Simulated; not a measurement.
# NbRu (P4/mmm): further runs

One crystal, NbRu, is run at these levels: RPBE, revPBE, PBEsol, LDA; tasks: band structure, elastic constants.

Program: an electronic-structure code. These are calculated values, not measurements. Logs are shortened: lines on timing, memory, paths and dates and some standing lists are left out, and cuts for length are marked.

## 1. The structure

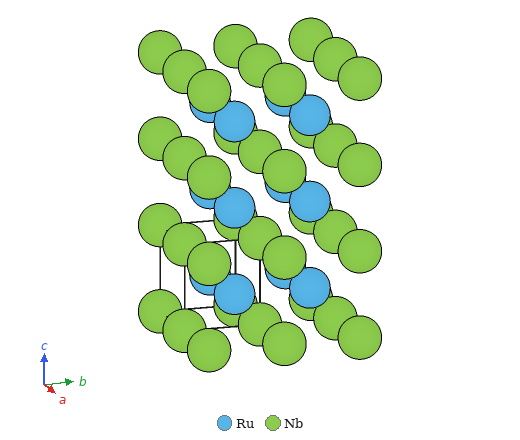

The structure, seen slightly off an axis (ruthenium blue, niobium green).

## 2. Band structure, RPBE

Input file input.yaml:

```yaml
crystal:
  lattice:
    - [3.0, 0.0, 0.0]
    - [0.0, 3.0, 0.0]
    - [0.0, 0.0, 3.38]
  atoms:
    - { symbol: Ru, position: [0.5, 0.5, 0.5] }
    - { symbol: Nb, position: [0.0, 0.0, 0.0] }
hamiltonian:
  xc: rpbe
  pseudopotentials: { kind: paw }
kpoints:
  mp_grid: { grid: [9, 9, 8] }
  band_path:
    path:
      - [[0.0, 0.0, 0.0], [0.0, 0.5, 0.0], [0.5, 0.5, 0.0], [0.0, 0.0, 0.0], [0.0, 0.0, 0.5], [0.0, 0.5, 0.5], [0.5, 0.5, 0.5], [0.0, 0.0, 0.5]]
      - [[0.0, 0.5, 0.0], [0.0, 0.5, 0.5]]
      - [[0.5, 0.5, 0.0], [0.5, 0.5, 0.5]]
    npoints: 14
scf:
  occupations: { method: fermi_dirac, width: 0.05 }
  n_extra_bands: 6
output:
  forces: true
  stress: true
  eigenvalues: true
  fatbands: false
```

Potentials or basis: built-in PAW.

On the command line:

```sh
dft run input.yaml --threads 2 --pin off --max-ram 5632MiB --backend cpu --events-out ev --progress --plain --runs-dir out
```

The program printed:

```text
Warning: RAYON_NUM_THREADS=2 ignored (pool sized by the plan → 2); use --threads N
scf.n_extra_bands = 6 over 15 filled bands (N_el = 29.0): the run solves 21 bands
Engine: dft, x86_64-unknown-linux-gnu
Pseudopotentials: kind: paw
Pseudopotential: Ru, paw, valence charge 16, recommended cutoff 420 eV (normal), Ru.paw
Pseudopotential: Nb, paw, valence charge 13, recommended cutoff 420 eV (normal), Nb.paw
Functional definition: RPBE
  parameter kappa = 0.804
  parameter beta = 0.06672455060314922
  exchange = rpbe_x(kappa = kappa, mu = beta*pi^2/3)
  correlation = pbe_c(beta = beta)
Crystal: 2 atoms, lattice volume = 30.420 Å³
Basis set: ecut = 420 eV, 595 PW (Γ), exchange–correlation on 48×48×48 points (8 copies of the dense FFT grid, shifted against one another)
Bands: 21, of which v1, the nominal top of the filled ones, is band 15 counted from 1 (14 counted from 0)
Symmetry: 16 space group operations
Space group: P4/mmm (ITA 123), of the structure as read, at distance tolerance 3.1e-5 Å
k-points: 75 of 648
Non-local potential: Ru, projectors of the file, l = 0: 3, l = 1: 2, l = 2: 2, l = 3: 1
Non-local potential: Nb, projectors of the file, l = 0: 3, l = 1: 2, l = 2: 2, l = 3: 1
PAW form: soft (Blöchl's): semilocal exchange-correlation on the pseudo side does not see the compensation charge
PAW frozen core: Ru, regenerated for the run's functional, and the local potential with it (the file was generated under x = pbe(κ = 0.804, μ = 0.2195149727645171), c = pbe(β = 0.06672455060314922))
PAW frozen core: Nb, regenerated for the run's functional, and the local potential with it (the file was generated under x = pbe(κ = 0.804, μ = 0.2195149727645171), c = pbe(β = 0.06672455060314922))
PAW one-centre angular grid: Ru, 590 points (default); XC on 64 Gauss nodes
PAW one-centre angular grid: Nb, 590 points (default); XC on 64 Gauss nodes
Initial density: superposition of atomic densities (neutral atoms: chi_scale 0, normalization atom), corrected by the library's trained network
Initial wavefunctions: pseudopotential atomic-orbital guess
Functional: x = rpbe, c = pbe(β = 0.06672455060314922)
SCF iter   1: F=—  HF=-10445.457480 eV  |F-HF|=—  |Δ(HF+E_count)|=         —  Δρ=7.39e-3  dr2=2.31e-2  ethr=1.77e-3  ⟨swp⟩=5.1  Hψ=7009  notcnv=0  defer=6
preconditioner: auto → none  [metal: Δε(μ)=0.013 eV  Ē_g=7.431 eV  σ=0.050 eV  W_gap=0.06  n_scr=6 (ndim 8)  ℏωp=24.3 eV  f_vac=0.000  D(μ)=3.33/eV (n_scr^D=40)  sad-step TF]
SCF iter   2: F=—  HF=-10445.457023 eV  |F-HF|=—  |Δ(HF+E_count)|=   4.56e-4  Δρ=5.24e-3  dr2=1.44e-2  ethr=7.96e-5  ⟨swp⟩=1.5  Hψ=2237  notcnv=0  defer=9
SCF iter   3: F=—  HF=-10445.455600 eV  |F-HF|=—  |Δ(HF+E_count)|=   1.42e-3  Δρ=9.28e-4  dr2=2.43e-4  ethr=4.98e-5  ⟨swp⟩=1.0  Hψ=1523  notcnv=0  defer=9
SCF iter   4: F=—  HF=-10445.455566 eV  |F-HF|=—  |Δ(HF+E_count)|=   3.38e-5  Δρ=3.43e-4  dr2=2.61e-5  ethr=8.38e-7  ⟨swp⟩=2.5  Hψ=2516  notcnv=0  defer=9
SCF iter   5: F=—  HF=-10445.455579 eV  |F-HF|=—  |Δ(HF+E_count)|=   1.27e-5  Δρ=4.81e-5  dr2=5.52e-7  ethr=9.01e-8  ⟨swp⟩=2.3  Hψ=2512  notcnv=0  defer=9
SCF iter   6: F=-10445.455579 eV  HF=-10445.455579 eV  |F-HF|=1.73e-9  |Δ(HF+E_count)|=   1.20e-7  Δρ=8.24e-6  dr2=9.68e-9  ethr=3.45e-10  ⟨swp⟩=6.4  Hψ=6920  notcnv=0
SCF 1 converged in 6 iterations: F = -10445.455579 eV  dr2 = 9.68e-9
NSCF: frozen V_eff on 129 k-points
SCF converged after 6 iterations
Free energy (F): -10445.455579 eV
Harris-Foulkes:  -10445.455579 eV  (|F-HF|=1.73e-9)
Internal energy: -10445.430452 eV  (E = F + TS)
E sigma→0 (E₀):  -10445.443015 eV
Entropy (-TS):   -0.025127 eV (-12.563 meV/atom)
Fermi energy:    21.786749 eV
--- Per-component energies (eV) ---
  E_band       = -110.897885
  E_kinetic    = 913.712753
  E_local      = -2004.050098  (includes V_loc(G=0)·N_el)
  E_nonlocal   = 460.554671
  E_hartree    = 650.956971
  E_xc         = -368.353691
  E_vxc        = -454.580557  (∫ρ·V_xc dr)
  E_paw        = -6548.163656  (= ΣΔE_a)
  E_vpaw       = -328.448666  (= ΣTr[D̂ρ^β])
  E_aug_tail   = -0.000157  (compensation charges beyond the density's cutoff)
  E_ewald      = -3549.901119
  E_core_change = -0.186125  (= ΣΔE_core)
  E_smearing   = -0.025127  (= −TS)
  E_closure    = -0.000000  (closes the sum)
  Σ components = -10445.455579   (vs F -10445.455579, Δ=0.00e0)
--- Forces (eV/Å), atoms counted from 1 ---
  atom   1  Ru     0.00000000     0.00000000     0.00000000
  atom   2  Nb     0.00000000     0.00000000     0.00000000
  max |Σ_I F_I| component: 5.05e-29 eV/Å
--- Stress (GPa, compression-positive) ---
       17.363125       0.000000       0.000000
        0.000000      17.363125       0.000000
        0.000000       0.000000      15.209531
  P = ⅓ Tr σ = 16.6453 GPa (166.453 kbar)
--- Band table (eV; the first three rows and the last of 75) ---
  k-point 0: bands = ["-51.0828", "-33.5149", "-21.1309", "-21.0184", "-21.0184", "-9.4865", "-9.2899", "-9.2899", "14.3178", "15.8536", "16.1245", "19.4065", "19.4065", "20.4266", "22.0322", "23.5031", "25.6041", "25.7950", "25.7950", "28.7624", "31.8807"]
  k-point 1: bands = ["-51.0823", "-33.5143", "-21.1343", "-21.0170", "-21.0170", "-9.5251", "-9.2918", "-9.2918", "14.6153", "16.0744", "16.2702", "19.4679", "19.4679", "20.5086", "21.6871", "23.4516", "25.1520", "25.1520", "25.4373", "27.9940", "32.8468"]
  k-point 2: bands = ["-51.0811", "-33.5127", "-21.1426", "-21.0135", "-21.0135", "-9.6173", "-9.2964", "-9.2964", "15.4370", "16.6485", "16.6952", "19.6561", "19.6561", "20.7280", "20.8210", "23.1914", "23.9304", "23.9304", "25.0201", "26.4261", "35.0133"]
  k-point 74: bands = ["-51.0507", "-33.3837", "-21.1778", "-21.1766", "-21.1372", "-9.8389", "-9.8355", "-9.6069", "18.0631", "18.2225", "18.6026", "18.9144", "19.1601", "19.2300", "21.4657", "22.4163", "24.9188", "25.9371", "30.0847", "31.3561", "31.9786"]
```

Run time: 5.2 s. Hardware: 2 threads of Intel Xeon at 2.50GHz (Skylake/Cascade Lake), shared host; peak memory 0.36 GiB.

Results:

* Free energy: -10445.4556 eV
* Pressure: 16.6 GPa
* Band gap on the k mesh: none (metal or under the smearing width)

Stress tensor (GPa, compression positive):
```
17.36  0.00  0.00
 0.00 17.36  0.00
 0.00  0.00 15.21
```

Levels at the corners of the path, in eV from the Fermi level:
```
point  band 13  band 14  band 15  band 16  band 17  band 18
    Γ    -2.38    -1.36     0.25     1.72     3.82     4.01
    X    -2.13    -1.86    -1.14    -0.93     0.26     1.96
    M     0.54     1.31     2.15     2.15     2.86     4.36
    Γ    -2.38    -1.36     0.25     1.72     3.82     4.01
    Z    -1.67    -1.67    -0.67     0.20     0.62     0.62
    R    -0.90     0.77     0.77     1.16     1.32     3.68
    A    -2.55    -2.55    -0.29     0.57     3.21     4.44
    Z    -1.67    -1.67    -0.67     0.20     0.62     0.62
    X    -2.13    -1.86    -1.14    -0.93     0.26     1.96
    R    -0.90     0.77     0.77     1.16     1.32     3.68
    M     0.54     1.31     2.15     2.15     2.86     4.36
    A    -2.55    -2.55    -0.29     0.57     3.21     4.44
```

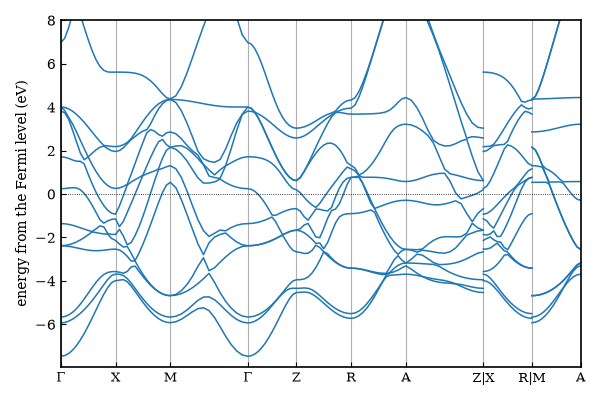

Bands along the path. Deeper bands lie below the picture.

Caveat: so large a pressure means that the cell lies far from this level's equilibrium, or that cutoff or potentials fall short; the PAW data sets come from PBE, with cores solved anew for the run's functional, which leaves a small shift of forces and pressure.

## 3. Band structure, revPBE

input.yaml: that of step 2 with these lines changed.

```diff
@@ -9,3 +9,3 @@
 hamiltonian:
-  xc: rpbe
+  xc: revpbe
   pseudopotentials: { kind: paw }
```

Potentials or basis: built-in PAW.

On the command line:

```sh
dft run input.yaml --threads 2 --pin off --max-ram 5632MiB --backend cpu --events-out ev --progress --plain --runs-dir out
```

It took 4.6 s on 2 threads of Intel Xeon at 2.50GHz (Skylake/Cascade Lake), shared host; peak memory 0.36 GiB.

It converged, with:

```yaml
Free_energy: -10441.3745 eV
Pressure: 15.6 GPa
Band_gap_on_the_k_mesh: none (metal or under the smearing width)
```

Stress tensor (GPa, compression positive):
```
16.31  0.00  0.00
 0.00 16.31  0.00
 0.00  0.00 14.18
```

Levels at the corners of the path, in eV from the Fermi level:
```csv
point,band 11,band 12,band 13,band 14,band 15,band 16,band 17,band 18,band 19,band 20
Γ,-5.66,-2.38,-2.38,-1.36,0.25,1.72,3.82,4.01,4.01,6.97
X,-3.57,-2.53,-2.14,-1.86,-1.14,-0.93,0.26,1.96,2.18,5.61
M,-4.68,-4.68,0.54,1.31,2.15,2.15,2.86,4.36,4.36,4.38
Γ,-5.66,-2.38,-2.38,-1.36,0.25,1.72,3.82,4.01,4.01,6.97
Z,-3.95,-2.66,-1.66,-1.66,-0.67,0.20,0.62,0.62,2.58,3.03
R,-3.42,-3.41,-0.90,0.77,0.77,1.16,1.32,3.68,3.96,4.33
A,-3.17,-3.17,-2.55,-2.55,-0.29,0.57,3.21,4.45,8.09,10.37
Z,-3.95,-2.66,-1.66,-1.66,-0.67,0.20,0.62,0.62,2.58,3.03
X,-3.57,-2.53,-2.14,-1.86,-1.14,-0.93,0.26,1.96,2.18,5.61
R,-3.42,-3.41,-0.90,0.77,0.77,1.16,1.32,3.68,3.96,4.33
M,-4.68,-4.68,0.54,1.31,2.15,2.15,2.86,4.36,4.36,4.38
A,-3.17,-3.17,-2.55,-2.55,-0.29,0.57,3.21,4.45,8.09,10.37
```

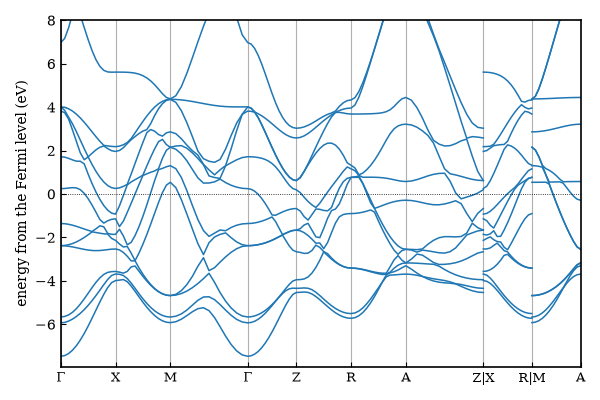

Bands along the path. Deeper bands lie below the picture.

Caveat: so large a pressure means that the cell lies far from this level's equilibrium, or that cutoff or potentials fall short; the PAW data sets come from PBE, with cores solved anew for the run's functional, which leaves a small shift of forces and pressure.

(Continued in part 2 of 2.)
